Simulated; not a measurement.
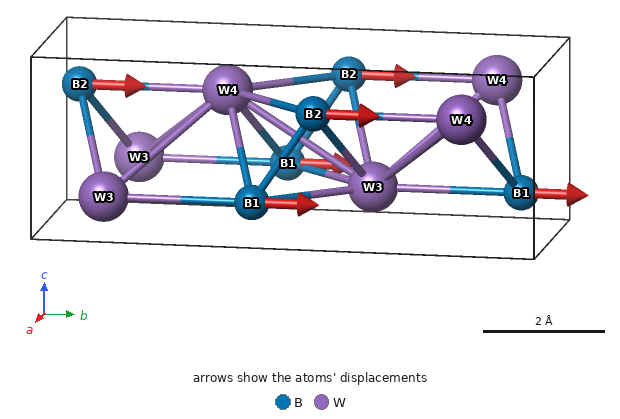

One vibrational mode of crystalline BW at the zone centre. The red arrows give the relative displacements of the atoms. Style: ball-and-stick. Shown: the conventional cell (2 times the calculation's cell), slightly off an axis. Lengths and directions refer to the drawn axes.

Level of theory: DFT PBE, scalar-relativistic, plane waves, PAW. Set-up: plane-wave cutoff 420 eV; k-point mesh 14 × 14 × 14; occupations fermi dirac; smearing width 0.15 eV; no spin polarisation.

The frequencies depend somewhat on the k-mesh and the smearing.

What mode is this, and where does it lie in the spectrum?

This is the B₂u mode at 465 cm⁻¹, optical level 4 of 9, counted from below, infrared-active by symmetry. The B sublattice moves against the W sublattice, along b; the kinetic energy is shared as B 94 %, W 6 %. The crystal is a metal, so free carriers screen the infrared response.

The PBE phonon run behind this took 4.6 min of wall time on one thread of Arm Neoverse V1, with a peak memory of 1.5 GiB. The host was shared, so the time is rough. The program was a development build.
